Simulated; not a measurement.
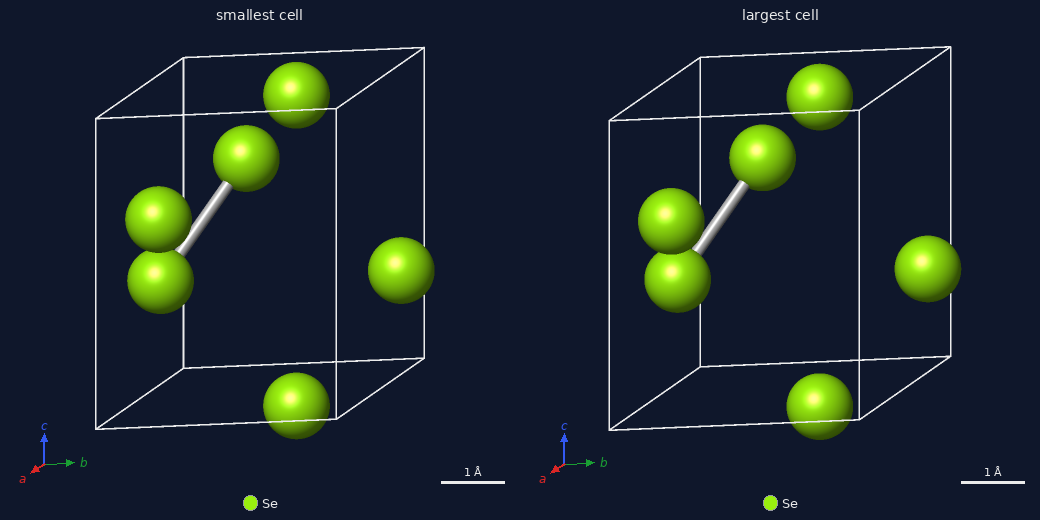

Se, space group P3₁21 (No. 152), relaxed (cell and atoms, zero pressure) with four choices of dispersion term on top of PBEsol; the smallest and the largest of the relaxed conventional cells are drawn to one scale (sticks follow a distance rule). The start was a structure as deposited in the Crystallography Open Database.

Alike in all runs: unnamed code; functional PBEsol; potentials built-in PAW; cutoff 420 eV; k mesh 7 × 7 × 6 on the run's cell of 3 atoms; occupations fermi-dirac, width 0.05 eV; no spin polarisation; no spin-orbit coupling.

| level | volume (Å³/atom) | a (Å) | c (Å) | gap (eV) |
| --- | --- | --- | --- | --- |
| D4 | 22.87 | 3.926 | 5.139 | 0.84 |
| none | ? | ? | ? | ? |
| D3(BJ) | 22.39 | 3.884 | 5.142 | 0.81 |
| D3(BJ)-ATM | 22.57 | 3.900 | 5.139 | 0.82 |

What does none give?

Volume 24.11 Å³/atom; a 4.038 Å; c 5.123 Å; gap 0.90 eV. That is the largest volume of all.

Order the levels by the relaxed volume, smallest first.

D3(BJ) (22.39 Å³/atom), D3(BJ)-ATM (22.57 Å³/atom), D4 (22.87 Å³/atom), none (24.11 Å³/atom). Rows within a few tenths of a per cent can't be told apart.

Gaps are the least found on the k-mesh, which misses some points of high symmetry; where the band edges lie there, the true gap is smaller, at times by an eV.

Caveat: the plane-wave basis is chosen anew once the cell has moved, so the energies of steps on either side of that aren't comparable; the relaxed volumes lie -18 to -12 % from the starting cell; semilocal functionals give gaps below the measured ones.

Cost: 4 timed runs behind this (inputs of 3 atoms) took 45 to 47 s of wall time each, on 2 threads of Arm Neoverse V1. Among them: PBEsol+D4 cell relaxation, 45 s; PBEsol cell relaxation, 47 s; PBEsol+D3(BJ) cell relaxation, 47 s. Launch command: `dft run input.yaml --threads 2 --pin off --max-ram 5632MiB --backend cpu --events-out ev --progress --plain --runs-dir out`. This isn't a like-for-like benchmark. The hosts were shared, and the program was a development build.
